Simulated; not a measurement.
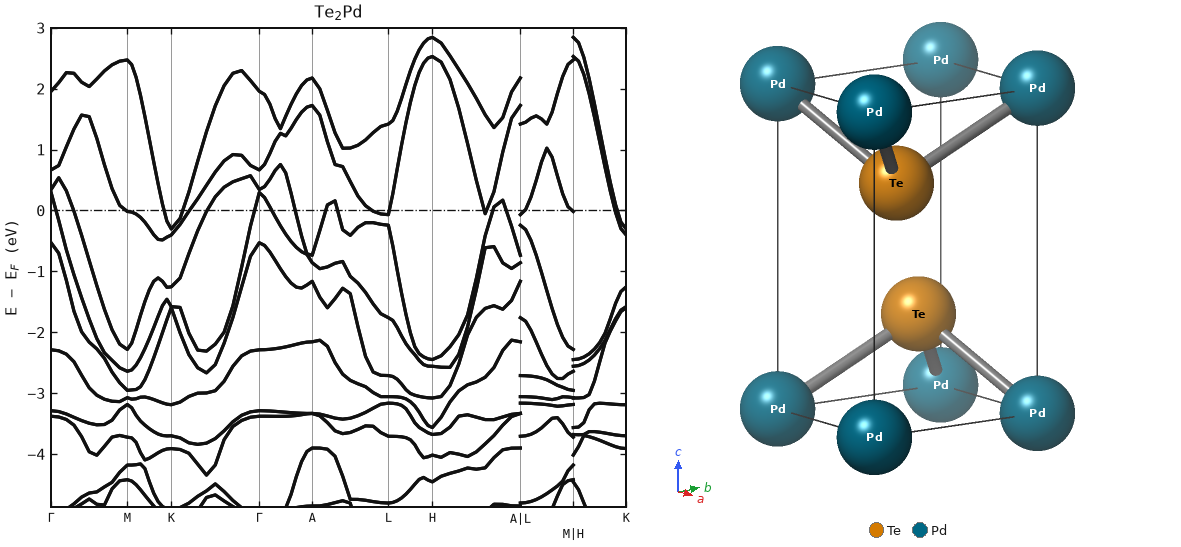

Band structure, beside the structure. Energies are counted from the Fermi level.

Calculation on Te2Pd, space group P-3m1 (No. 164), 3 atoms in the cell.

Method: DFT PBE+D3(BJ), spin-orbit coupling, plane waves, PAW, 12×12×8 k mesh, 420 eV cutoff, Gaussian smearing of 0.1 eV.

Q: Does this material conduct, going by its bands?

A: A metal: 8 spinor bands cross the Fermi level along this path (the two partners of a degenerate pair count as two).

Q: On which lines of the path do bands cross the Fermi level?

A: Bands cross the Fermi level on every line of the path.

The PBE+D3(BJ) single point with spin-orbit coupling behind this (3 atoms in its input) took 71 s (wall time) on one thread of AMD EPYC 9R45 (Zen 5). The host was shared, so the time is rough. The program was a development build.
